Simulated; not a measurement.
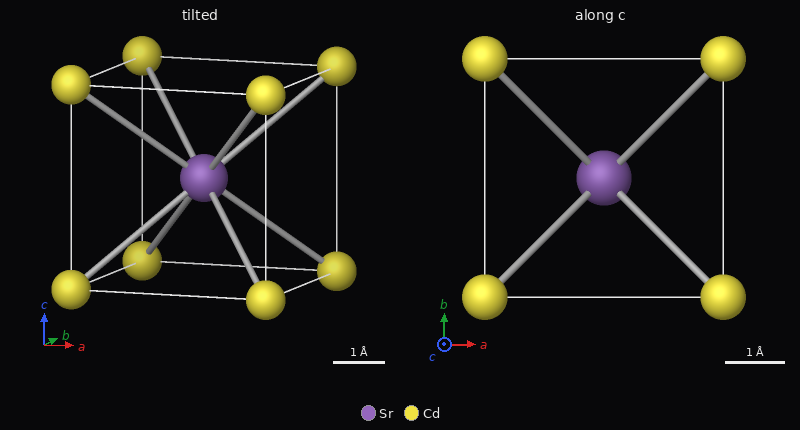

Crystal structure, ball-and-stick style, seen slightly off an axis and along the c axis. The parallelepiped is the conventional unit cell.

SrCd, caesium chloride (CsCl, B2) type, space group Pm-3m (No. 221), a = 4.072 Å, b = 4.072 Å, c = 4.072 Å, α = 90.00°, β = 90.00°, γ = 90.00°. The model was built from a structure as deposited in the Crystallography Open Database. Earlier steps of the study may have refined or changed the cell and positions. The program was used for an electronic-structure calculation on it.

This one geometry was computed with an electronic-structure code (DFT, plane waves, PAW) at four levels of theory: r2SCAN, PBE with spin-orbit coupling, PBEsol and PBE.

> Which level gives the highest pressure at this volume, and what does that say about its equilibrium volume?

Highest: PBE with spin-orbit coupling (0.0 GPa) and PBE (0.0 GPa), which points to the largest equilibrium volume. Lowest, with the smallest volume: PBEsol (-1.6 GPa). Levels within 0.5 GPa of each other can't be told apart.

> How does the band gap change with the level of theory?

All levels give a metal.

> Collect the results in a table.

| level | cutoff (eV) | k-mesh of the run's cell | gap (eV) | pressure (GPa) |
| --- | --- | --- | --- | --- |
| r2SCAN | 500 | 10×10×10 | metal | -0.5 |
| PBE with spin-orbit coupling | 420 | 10×10×10 | metal | 0.0 |
| PBEsol | 420 | 10×10×10 | metal | -1.6 |
| PBE | 420 | 10×10×10 | metal | 0.0 |

Gaps are taken on the k-mesh, the band path or extra points of each run.

Wall times with 2 atoms in the input: PBE single point, 19 s; PBEsol single point, 19 s; r2SCAN single point, 33 s; PBE single point with spin-orbit coupling, 51 s. They ran on one thread of Arm Neoverse V1. Launch command: `dft run input.yaml --threads 1 --pin off --max-ram 2560MiB --backend cpu --events-out ev --progress --plain --runs-dir out`. The times give a sense of scale, and aren't a controlled comparison. The hosts were shared with other jobs. The program was a development build.
